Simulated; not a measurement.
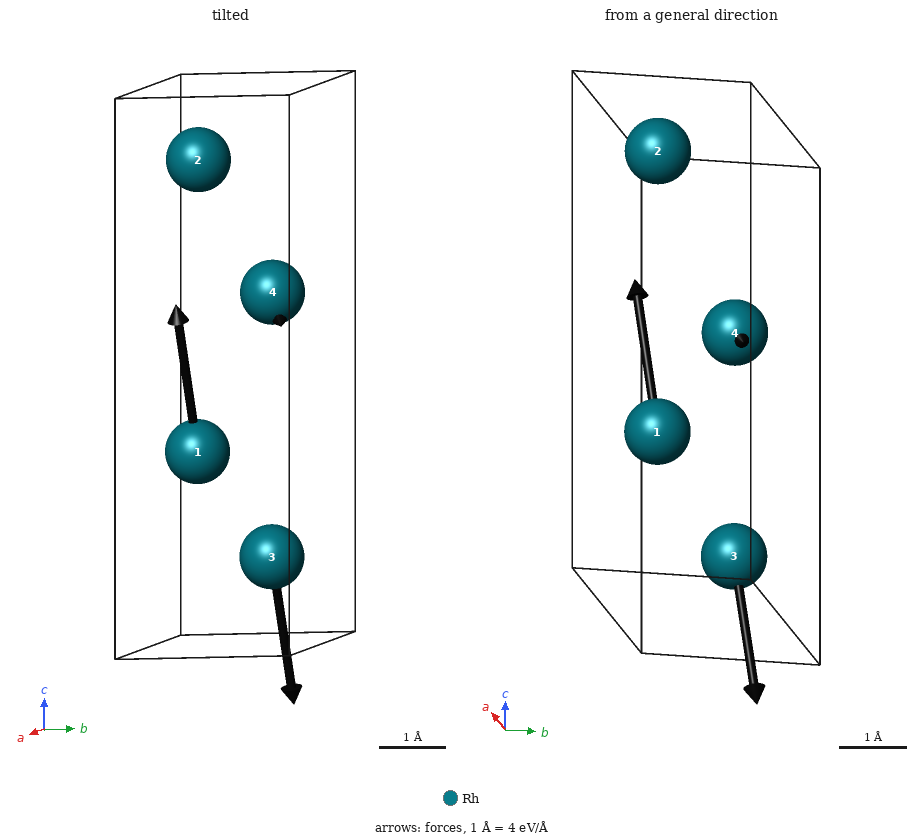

The image is a spheres-only drawing of a crystal, viewed slightly off an axis and from a general direction. The parallelepiped is the simulation cell. The arrows are the computed forces on the atoms.

System: Rh. Method used: DFT PBEsol, scalar-relativistic, plane waves, PAW. It ran with cutoff 420 eV, k-point mesh 12×12×4, Gaussian smearing of 0.15 eV, no spin polarisation.

Is the structure at rest?

Answer. No. The atoms still feel forces of up to about 7.9 eV/Å, far above a usual threshold of 0.01 to 0.03 eV/Å.

Which atom is pushed hardest?

Answer. Rh1 and Rh3, about 7.9 eV/Å.

The structure comes from a structure listed in the Materials Project. The cell was then strained or its atoms displaced on purpose. The program was used for an electronic-structure calculation on it.

Time and hardware: the PBEsol single point behind this (4 atoms in its input) took 42 s on one thread of Arm Neoverse V2, with a peak memory of 0.64 GiB. The host was shared, and the program was a development build.
